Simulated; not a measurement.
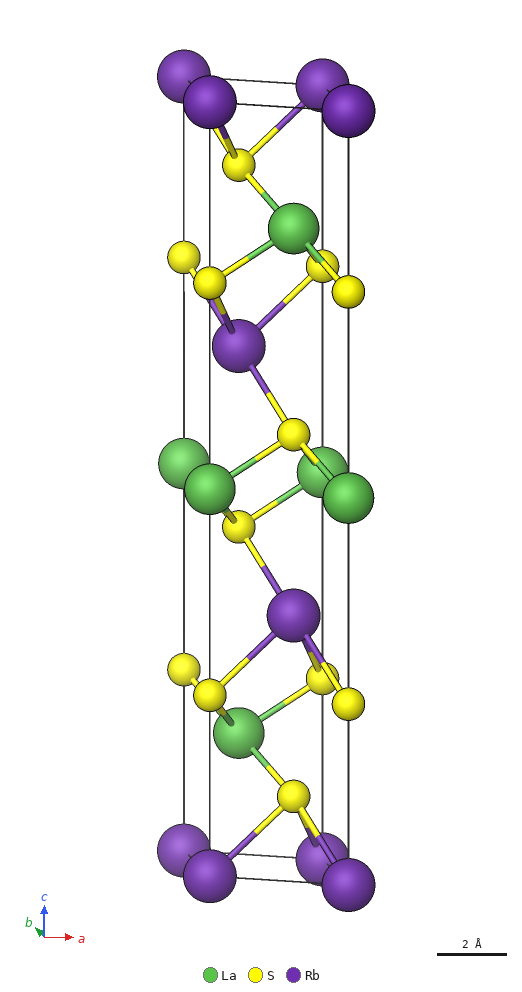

Ball-and-stick representation of a periodic structure, projected slightly off an axis. One conventional unit cell is framed, with atoms on its boundary repeated. Cell: a = 4.33 Å, b = 4.33 Å, c = 23.11 Å, α = 90.00°, β = 90.00°, γ = 120.00°.

Note that this is a measured structure from the Crystallography Open Database, scaled to 102.4 % of the listed volume, and that it hasn't been relaxed. A calculation with the program used it as input.

**Caption:**

Chemical formula RbLaS₂. The atoms follow space group R-3m (No. 166); the Bravais lattice is rhombohedral (trigonal R). The arrangement is known as α-NaFeO₂ type. With Z = 3, the cell contains 3 Rb, 3 La, 6 S. Each La has six S in a distorted octahedral arrangement at about 2.9 Å. The neighbours of S are three La and three Rb in a distorted octahedral arrangement (about 2.9 Å to La, 3.4 Å to Rb). Rb bonds to six S in a distorted octahedral arrangement at about 3.4 Å. With all bonds counted the structure is a three-dimensional framework. Leaving out the bonds to Rb, what remains is LaS2 layers parallel to (001).

All computed values are from the program, DFT, PAW plane waves, PBE. Settings: plane-wave cutoff 420 eV, k-points about 0.24 Å⁻¹ apart, Gaussian smearing of 0.046 eV, no spin polarisation.

**How large a gap does the method give, if there is one?**

A semiconductor at this level, with a gap of 2.68 eV on the k-mesh.

**What charge does Bader's analysis assign to each element?**

Rb +0.79 e; La +1.86 e; S -1.32 e.

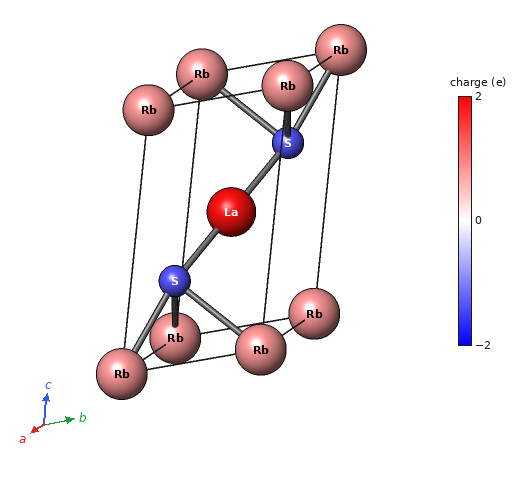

The atoms coloured by those charges. The run's cell of 4 atoms is drawn, so axes and origin can differ from the first picture.

**Can this geometry be taken as optimised?**

No. The largest force is 0.19 eV/Å, on S. The pressure is -0.5 GPa, so the cell would contract.

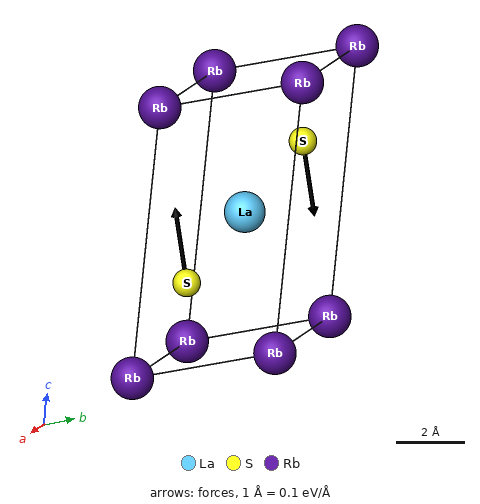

The forces as arrows. The run's cell of 4 atoms is drawn, so axes and origin can differ from the first picture.

The run behind this (4 atoms in its input) took 31 s (wall time) on one thread (processor not recorded). The program was a development build.
